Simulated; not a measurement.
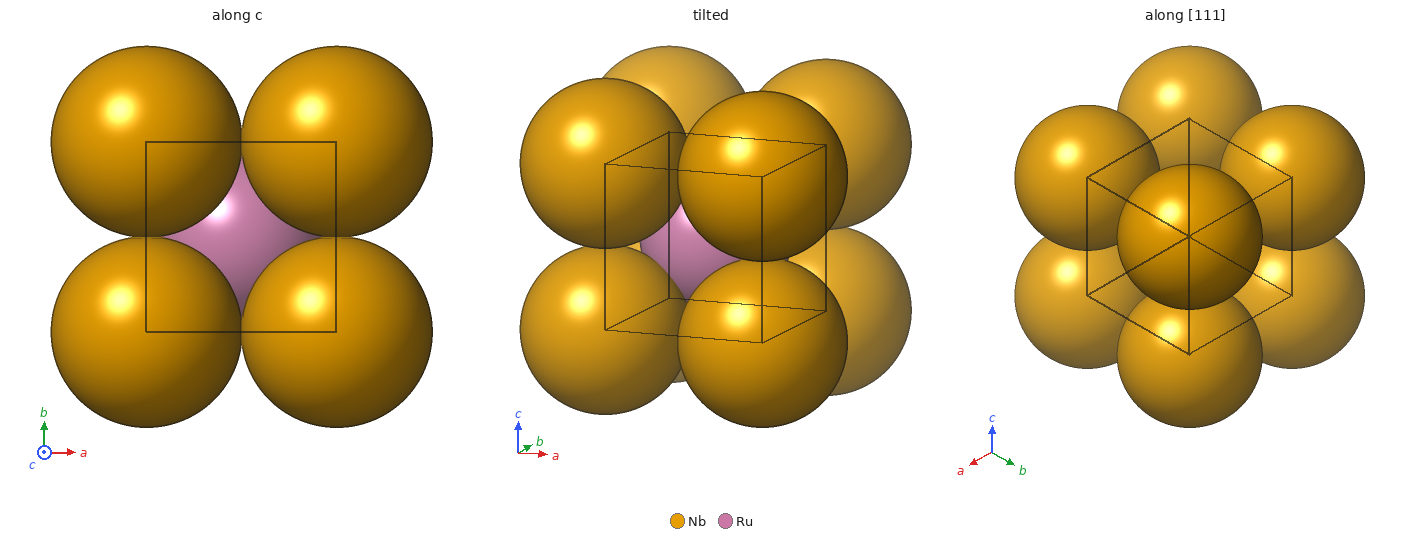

The crystal in a space-filling representation, seen along the c axis, slightly off an axis and along [111]. The frame is the conventional unit cell; atoms at its boundary are shown with their periodic copies. Cell: a = 3.246 Å, b = 3.246 Å, c = 3.246 Å, α = 90.00°, β = 90.00°, γ = 90.00°.

What structure is drawn here?

- The solid is NbRu.
- Space group Pm-3m (No. 221), lattice primitive cubic.
- In terms of structure types, this is caesium chloride (CsCl, B2) type.
- In the cell are 1 Nb, 1 Ru, which makes 1 formula unit.
- Each Nb has eight Ru in a cubic arrangement at about 2.8 Å. Around each Ru lie eight Nb in a cubic arrangement at about 2.8 Å. Not all metal-metal contacts are counted.

The initial geometry was a structure as deposited in the Crystallography Open Database. The cell was then strained or its atoms displaced on purpose. It went into a calculation with the program.

At this level of theory the cell isn't at rest (stretched, at -14 GPa), so its distances can differ from those at equilibrium, the more so the softer the solid.

Time and hardware: the run behind this (2 atoms in its input) took 8.8 s of wall time on one thread (processor not recorded). The program was a development build.
